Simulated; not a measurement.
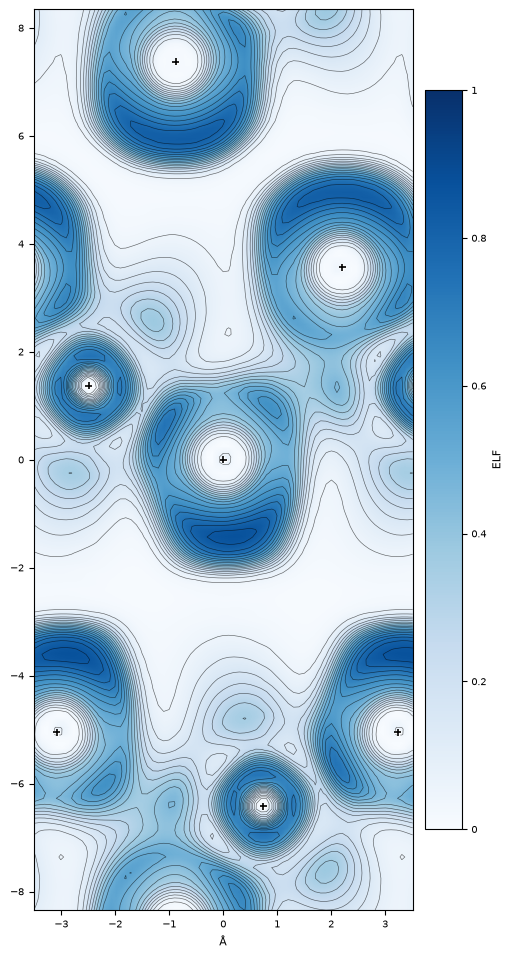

The ELF on a plane through atoms (crosses mark nuclei in the plane).

Method: DFT PBE, scalar-relativistic, plane waves, PAW.

Candidates:
A. ZrSi2, a = 3.71 Å, b = 14.79 Å, c = 3.68 Å, α = 90.00°, β = 90.00°, γ = 90.00°. Space group Cmcm.
B. AlGaN (interface cell), a = 5.24 Å, b = 5.57 Å, c = 16.95 Å, α = 90.00°, β = 90.00°, γ = 90.00°. 
C. Te2W, a = 3.50 Å, b = 6.32 Å, c = 16.00 Å, α = 90.00°, β = 90.00°, γ = 90.00°. Space group Pmn2₁; a structure from a database of computed crystals, not necessarily the ambient phase.

### Which system is this?

Candidate C: Te2W on the (100) plane of the conventional cell, which holds Te and W. Te–W (2.84 Å): the ELF peaks at about 0.75 between the atoms.

Timing: 3 timed runs behind this (PBE cell relaxation; inputs of 6 to 36 atoms) took 3.2 to 37 min of wall time each, on 1 to 8 threads of Arm Neoverse V1 or Intel Xeon at 2.7 GHz. The hosts were shared, and the program was a development build.
